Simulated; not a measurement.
A series of calculations on Hf2S

### Vibrations

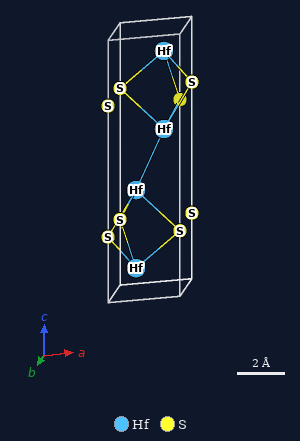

Phonons of crystalline Hf₂S, at the zone centre. Style: ball-and-stick. Shown: the cell of the calculation, from a free direction.

Method: DFT LDA, scalar-relativistic, plane waves, PAW.

Input
```yaml
crystal:
  lattice:
    - [3.3128261887, 0.0, 0.0]
    - [-1.6564130944, 2.8689916377, 0.0]
    - [0.0, 0.0, 11.6063249004]
  atoms:
    - { symbol: Hf, position: [0.6666666667, 0.3333333333, 0.8988305115] }
    - { symbol: Hf, position: [0.3333333333, 0.6666666667, 0.3988305115] }
    - { symbol: Hf, position: [0.6666666667, 0.3333333333, 0.6011694885] }
    - { symbol: Hf, position: [0.3333333333, 0.6666666667, 0.1011694885] }
    - { symbol: S, position: [0.0, 0.0, 0.75] }
    - { symbol: S, position: [0.0, 0.0, 0.25] }
basis:
  ecutwfc: 420
kpoints:
  mp_grid: { grid: [12, 12, 4] }
hamiltonian:
  xc: lda
scf:
  occupations: { method: fermi_dirac, width: 0.15 }
output:
  eigenvalues: true
phonons:
  method: dfpt
  eigenvectors: true
```

Run as
```bash
dft run input.yaml --threads 2 --pin off --max-ram 6144MiB --backend cpu --events-out ev --progress --plain --runs-dir out
```

The frequencies depend somewhat on the k-mesh and the smearing.

Q: Give the spectrum at this point.

A: The calculation's cell holds 6 atoms, so there are 15 optical modes, in 10 levels. The optical modes span 2E₂g + E₂u + E₁g + B₂u + 2B₁g + A₁g + E₁u + A₂u. No level is unstable.

| level | symmetry | frequency (cm⁻¹) | activity |
| --- | --- | --- | --- |
| 1 | E₂g | 73 | Raman-active |
| 2 | E₂u | 84 | silent |
| 3 | E₁g | 112 | Raman-active |
| 4 | B₂u | 118 | silent |
| 5 | B₁g | 134 | silent |
| 6 | A₁g | 153 | Raman-active |
| 7 | E₂g | 271 | Raman-active |
| 8 | E₁u | 278 | infrared-active |
| 9 | B₁g | 330 | silent |
| 10 | A₂u | 330 | infrared-active |

In this calculation the crystal has no gap, so free carriers would screen its infrared response.

The displacement patterns (one member of each degenerate set), 6 of the levels:

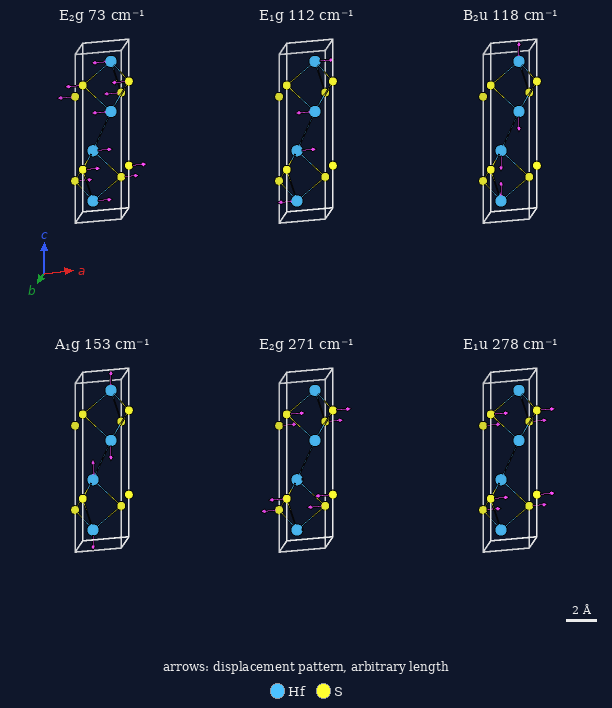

### Vibrations

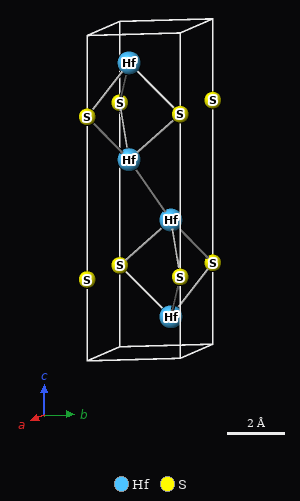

Normal modes of a crystal of Hf$_{2}$S at 1.02 times its rest volume, space group P6₃/mmc (No. 194), at the zone centre. Style: ball-and-stick. Shown: the cell of the calculation, slightly off an axis.

All numbers below come from an electronic-structure code, DFT LDA, scalar-relativistic, plane waves, PAW.

Input
```yaml
crystal:
  lattice:
    - [3.338856725, 0.0, 0.0]
    - [-1.6694283625, 2.8915347435, 0.0]
    - [0.0, 0.0, 11.6545800831]
  atoms:
    - { symbol: Hf, position: [0.6666666667, 0.3333333333, 0.8987107788] }
    - { symbol: Hf, position: [0.3333333333, 0.6666666667, 0.3987107788] }
    - { symbol: Hf, position: [0.6666666667, 0.3333333333, 0.6012892212] }
    - { symbol: Hf, position: [0.3333333333, 0.6666666667, 0.1012892212] }
    - { symbol: S, position: [0.0, 0.0, 0.75] }
    - { symbol: S, position: [0.0, 0.0, 0.25] }
basis:
  ecutwfc: 420
kpoints:
  mp_grid: { grid: [12, 12, 4] }
hamiltonian:
  xc: lda
scf:
  occupations: { method: fermi_dirac, width: 0.15 }
output:
  eigenvalues: true
phonons:
  method: dfpt
  eigenvectors: true
```

Run as
```bash
dft run input.yaml --threads 2 --pin off --max-ram 6144MiB --backend cpu --events-out ev --progress --plain --runs-dir out
```

The frequencies depend somewhat on the k-mesh and the smearing.

> Give the spectrum at this point.

The calculation's cell holds 6 atoms, so there are 15 optical modes, in 10 levels. The optical modes span 2E₂g + E₂u + E₁g + B₂u + 2B₁g + A₁g + E₁u + A₂u. No level is unstable.

| level | symmetry | frequency (cm⁻¹) | activity |
| --- | --- | --- | --- |
| 1 | E₂g | 73 | Raman-active |
| 2 | E₂u | 82 | silent |
| 3 | E₁g | 109 | Raman-active |
| 4 | B₂u | 115 | silent |
| 5 | B₁g | 131 | silent |
| 6 | A₁g | 148 | Raman-active |
| 7 | E₂g | 263 | Raman-active |
| 8 | E₁u | 270 | infrared-active |
| 9 | B₁g | 318 | silent |
| 10 | A₂u | 319 | infrared-active |

In this calculation the crystal has no gap, so free carriers would screen its infrared response.

The modes drawn as arrows (one member of each degenerate set), 6 of the levels:

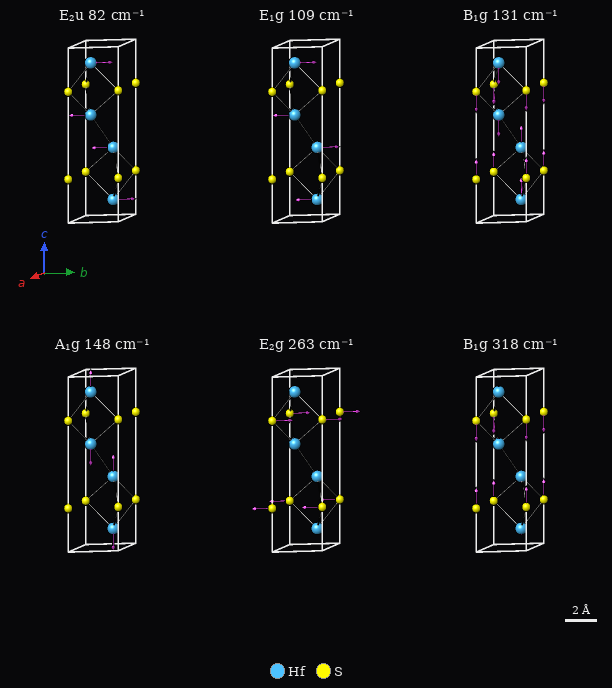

### One mode

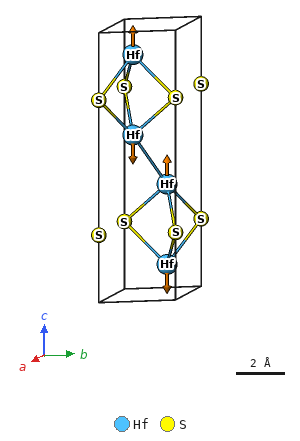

One vibrational mode of crystalline Hf₂S at 0.98 times its rest volume at the zone centre. The orange arrows are the displacements of the atoms (eigenvector over the root of the mass), of arbitrary overall length and sign. Style: ball-and-stick. Shown: the cell of the calculation, slightly off an axis.

The calculation used DFT LDA, scalar-relativistic, plane waves, PAW.

Input
```yaml
crystal:
  lattice:
    - [3.2863791799, 0.0, 0.0]
    - [-1.64318959, 2.8460878563, 0.0]
    - [0.0, 0.0, 11.5580018538]
  atoms:
    - { symbol: Hf, position: [0.6666666667, 0.3333333333, 0.8989701774] }
    - { symbol: Hf, position: [0.3333333333, 0.6666666667, 0.3989701774] }
    - { symbol: Hf, position: [0.6666666667, 0.3333333333, 0.6010298226] }
    - { symbol: Hf, position: [0.3333333333, 0.6666666667, 0.1010298226] }
    - { symbol: S, position: [0.0, 0.0, 0.75] }
    - { symbol: S, position: [0.0, 0.0, 0.25] }
basis:
  ecutwfc: 420
kpoints:
  mp_grid: { grid: [12, 12, 4] }
hamiltonian:
  xc: lda
scf:
  occupations: { method: fermi_dirac, width: 0.15 }
output:
  eigenvalues: true
phonons:
  method: dfpt
  eigenvectors: true
```

Run as
```bash
dft run input.yaml --threads 2 --pin off --max-ram 6144MiB --backend cpu --events-out ev --progress --plain --runs-dir out
```

The frequencies depend somewhat on the k-mesh and the smearing.

### What mode is this, and where does it lie in the spectrum?

This is the A₁g mode at 158 cm⁻¹, optical level 6 of 10, counted from below, Raman-active by symmetry. The S atoms stay at rest; all motion is along c; atoms of one kind move against one another, with no net shift of their sublattice.

### Softest mode

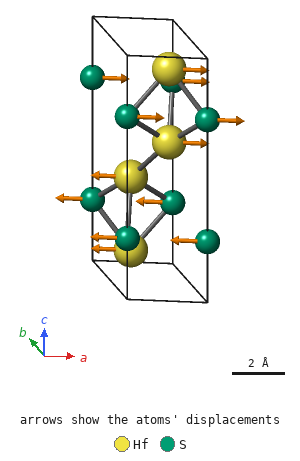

The lowest optical mode of a crystal of Hf₂S relaxed at 25 GPa, space group P6₃/mmc (No. 194), at the zone centre. The orange arrows give the relative displacements of the atoms. The picture is a ball-and-stick view of the cell of the calculation, seen from a free direction.

These are results of an electronic-structure code, DFT LDA, scalar-relativistic, plane waves, PAW, not measurements. Set-up: plane-wave cutoff 420 eV; k-point mesh 12 × 12 × 4; occupations fermi dirac; smearing width 0.15 eV; target pressure 25 GPa; no spin polarisation.

The frequencies depend somewhat on the k-mesh and the smearing.

Question: Is this crystal at a minimum with respect to the drawn distortion?

Answer: Yes: this softest mode has a real frequency, and so have all others here. That speaks for this wave vector alone: the rest of the zone isn't judged here. This is the E₂g mode (doubly degenerate; one member of the set is drawn) at 76 cm⁻¹, the lowest optical level, Raman-active by symmetry. All motion is along a; atoms of one kind move against one another, with no net shift of any sublattice; the kinetic energy is shared as Hf 91 %, S 9 %.

Cost: 4 timed runs behind this (LDA phonon) took 5.7 to 7.4 min of wall time each, on 2 threads of Intel Xeon Platinum 8259CL (Skylake/Cascade Lake) or Intel Xeon Platinum 8375C (Ice Lake). The hosts were shared, and the program was a development build.
